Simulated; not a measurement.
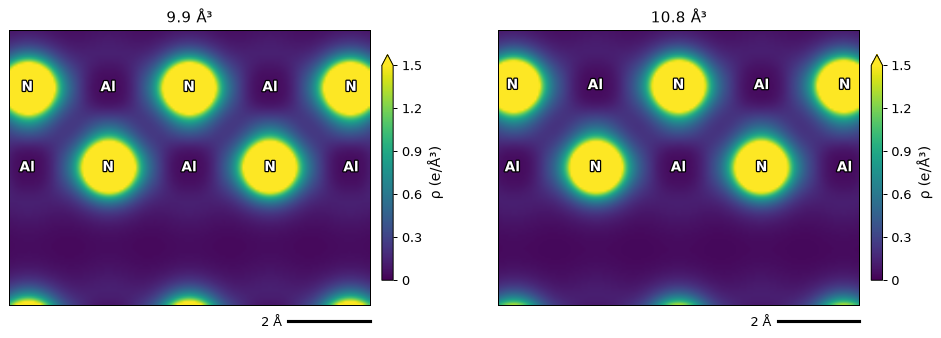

AlN. The valence charge density (pseudo) of cells scaled evenly to different volumes (given per atom above each panel), on the (110) plane of each (indices in the axes of the cell below), at one length scale and on one colour scale.

A structure from a database of computed crystals, not necessarily the ambient phase; PAW files of the earlier set (soft_1).

Computed with DFT PBE, scalar-relativistic, plane waves, PAW.

In a PAW calculation such maps are meaningful between the atoms, not at the nuclei.

The largest cell:

```
CELL_PARAMETERS angstrom
3.49165 0.00000 0.00000
-1.74582 3.02385 0.00000
0.00000 0.00000 4.07265
ATOMIC_POSITIONS crystal
Al 0.33333 0.66667 0.75000
Al 0.66667 0.33333 0.25000
N 0.33333 0.66667 0.25000
N 0.66667 0.33333 0.75000
```

| volume (Å³/atom) | Al–N contact in the plane (Å) | ρ at its midpoint (e/Å³) | pressure (GPa) | gap on the mesh (eV) | 
| --- | --- | --- | --- | --- |
| 9.95 | 1.965 | 0.589 | 0.1 | 3.50 | 
| 10.35 | 1.991 | ? | ? | ? | 
| 10.75 | 2.016 | 0.542 | −13.6 | 2.99 | 

Q: What values belong in the row with question marks?

A: Over the known rows ln ρ falls by 1.63 per Å of Al–N distance (the line through the two), which gives 0.565 e/Å³ at 1.991 Å; the calculation gives 0.564 e/Å³. For the pressure, a straight line in volume between the neighbouring rows gives −6.8 GPa; the calculation gives −7.4, lower because pressure rises ever faster on compression. For the gap on the mesh, a straight line in volume between the neighbouring rows gives 3.25 eV; the calculation gives 3.24.

Run times: 3 timed runs behind this (PBE single point; inputs of 4 atoms) took 4.5 to 5.4 s of wall time each, on one thread of Arm Neoverse N1. Launch command: `dft run input.yaml --threads 1 --pin off --max-ram 2048MiB --backend cpu --events-out ev --progress --plain --runs-dir out`. The hosts were shared with other jobs. The program was a development build.
